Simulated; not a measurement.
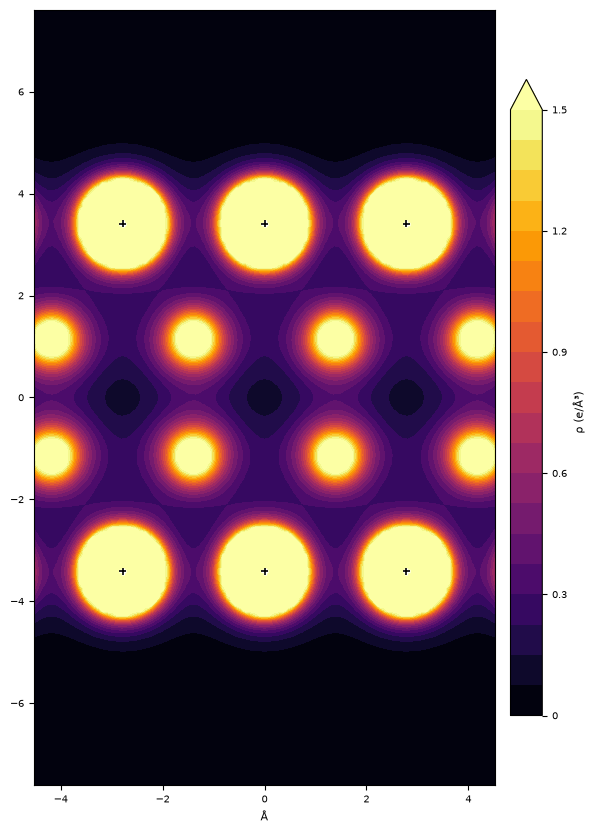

The valence electron density on a plane through atoms (crosses mark nuclei in the plane).

The calculation used DFT r2SCAN, scalar-relativistic, plane waves, PAW.

Candidates:
A. Pt (slab), a = 2.79 Å, b = 2.79 Å, c = 21.82 Å, α = 90.00°, β = 90.00°, γ = 120.00°. Changed on purpose from its base cell (repeats removed: 1).
B. ScAl₃, a = 4.09 Å, b = 4.09 Å, c = 4.09 Å, α = 90.00°, β = 90.00°, γ = 90.00°. Space group Pm-3m; a cell that goes back to a database of computed crystals (as listed there, or changed since), not necessarily the ambient phase.

**Which system is this?**

Candidate A: Pt on the (11̄0) plane of the calculation cell, a cut from vacuum to vacuum, which holds Pt. Pt–Pt (2.79 Å): ρ is about 0.37 e/Å³ halfway.

Cost: of two timed runs behind this (r2SCAN single point; inputs of 4 atoms), the shorter took 7.3 s of wall time and the longer 47 s, on one thread of AMD EPYC 7R43 (Zen 3) or Intel Xeon at 2.7 GHz. The hosts were shared, and the program was a development build.
